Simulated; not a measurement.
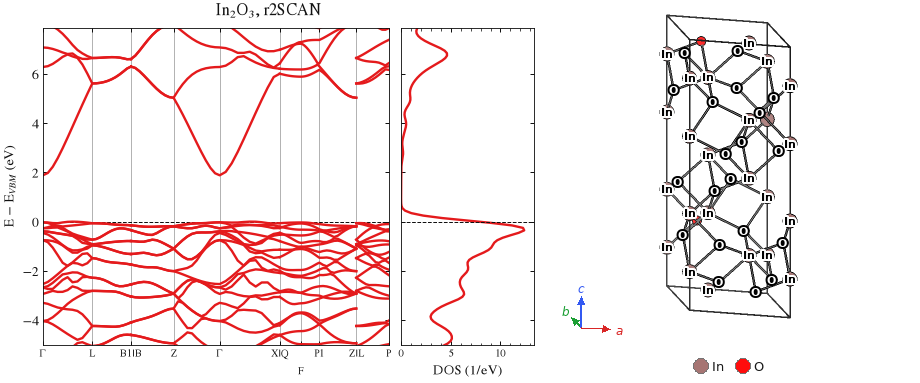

Band structure and density of states, beside the structure. Energies are counted from the top of the valence band. The DOS curve is built from the levels of the k mesh with Gaussians 0.55 eV wide, which also blur the band edges; ripples of that width can come from the mesh.

System: corundum-type In2O3, space group R-3c, 10 atoms in the primitive cell; a = 5.487 Å, c = 14.510 Å (hexagonal axes).

Method: r2SCAN, built-in PAW, no spin polarisation, no spin-orbit coupling, 6×6×6 k mesh, 500 eV cutoff, Fermi-Dirac smearing of 0.05 eV.

**Metal, semiconductor or insulator, and what is the gap?**

The material is gapped. The gap along this path is 1.88 eV, from the valence-band top between Γ and L to the conduction-band bottom at Γ; the smallest direct gap, at Γ, is only slightly larger at 1.91 eV. At Γ the top valence band lies only 0.03 eV lower.

**What are the direct gaps at Γ, Z and L?**

The direct gaps are 1.91 eV at Γ, 5.22 eV at Z and 5.68 eV at L.

**How much do the top valence band and the lowest conduction band disperse along the path?**

The top valence band spans 0.2 eV and the lowest conduction band 4.4 eV; the flat valence band points to heavy, poorly mobile holes.

**Where is the tallest peak of the filled states in the window?**

Within the window shown, the tallest peak of the filled states lies 0.4 eV under the valence-band top, at about 12 states per eV and cell.

The PAW data sets were made with another functional. LDA, GGA and most meta-GGA functionals understate gaps. The usual form of In2O3 is bixbyite. In reduced coordinates of the cell that was run, L is (0.5, 0, 0), B1 is (0.5, 0.238, −0.238), B is (0.762, 0.5, 0.238), Z is (0.5, 0.5, 0.5), X is (0.369, 0, −0.369), Q is (0.631, 0.369, 0), F is (0.5, 0.5, 0), P1 is (0.631, 0.631, 0.238) and P is (0.762, 0.369, 0.369).

A run of the r2SCAN band structure behind this (10 atoms in its input) took 13 s on 4 threads of Intel Xeon Platinum 8375C (Ice Lake). Launch command: `dft run input.yaml --threads 4 --pin off --max-ram 11264MiB --backend cpu --events-out ev --progress --plain --runs-dir out`. The host was shared, and the program was a development build.
